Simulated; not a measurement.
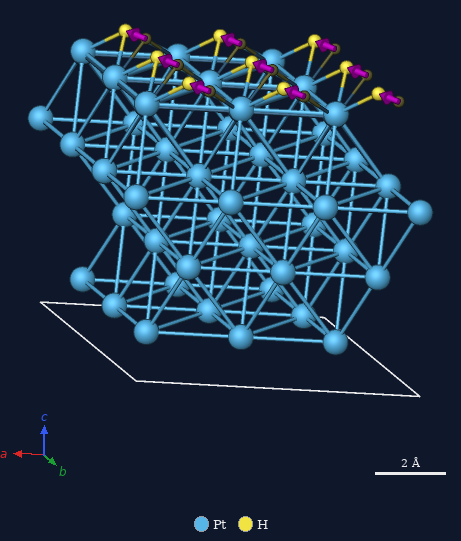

This is a constrained relaxation of a slab of composition HPt₄ (cut from the Fm-3m phase). The starting structure is drawn faded, the final one solid; purple arrows show the displacements, at their true length.

A ball-and-stick model of the 3 × 3 repeat of the cell, outlined in the plane, without the vacuum, seen from a free direction.

Case: H put at a bridge Pt-Pt site. The slab is the (1 1 1) face of Pt with H on it. 2 atoms are held fixed.

The calculation used DFT PBEsol, scalar-relativistic, plane waves, PAW. Set-up: plane-wave cutoff 420 eV; k-point mesh 12 × 12 × 1; occupations gaussian; smearing width 0.1 eV; no spin polarisation; dipole correction; atoms relaxed in a fixed cell; force threshold 0.03 eV/Å; at most 70 steps.

**What happened in the run?**

The atom that moves furthest is the H atom (0.77 Å within the plane). Largest moves by element: H 0.77 Å, Pt 0.10 Å. The cell doesn't change. Among the contacts that change: H–Pt 2.577 → 1.854 Å, H–Pt 1.674 → 1.846 Å, Pt–Pt 2.775 → 2.836 Å, Pt–Pt 2.750 → 2.781 Å. Among the angles between lasting bonds that change: Pt–H–Pt 111.7° → 97.2°. Over 7 accepted moves (8 points after the start) the energy falls by 0.174 eV per cell of the calculation. Largest force component left free by the constraints: 1.1 eV/Å at the start, 0.01 eV/Å at the end. 1 step only repeated the SCF at the same geometry.

Limits of the set-up: the periodic images lie only 2.8 Å apart, so the values are limited by the cell's size.

Cost: the PBEsol relaxation behind this (5 atoms in its input) needed 2.2 min of wall time on 2 threads of Intel Xeon Platinum 8375C (Ice Lake), with a peak memory of 0.62 GiB. Command: `dft run input.yaml --threads 2 --pin off --max-ram 5120MiB --backend cpu --events-out ev --progress --plain --runs-dir out`. The host was shared, and the program was a development build.
